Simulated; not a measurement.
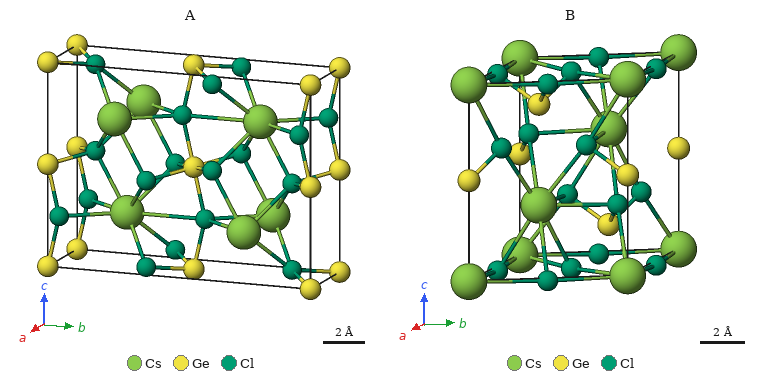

Two structures of CsGeCl3, each relaxed to rest (conventional cells in solid outline, small ones repeated, not to one scale). Method: DFT, PBEsol, plane waves, PAW, without spin polarisation.

Question: State the structure in each panel.

Answer: A: 20 atoms a cell on a base-centred orthorhombic lattice, Cmcm. B: 15 atoms a cell on a rhombohedral (trigonal R) lattice, R3m.

Question: Which of the two does the method prefer?

Answer: B is lower, by 63 meV/atom at this level of theory (energies at zero smearing). Volumes: A 28.7, B 30.3 Å³/atom.

One or both may be structure types tried for this composition rather than known phases.

Timing: of two timed runs behind this (PBEsol relaxation; inputs of 5 to 10 atoms), the shorter needed 17 s of wall time and the longer 87 s, on 2 to 4 threads of Arm Neoverse V1. The hosts were shared, and the program was a development build.
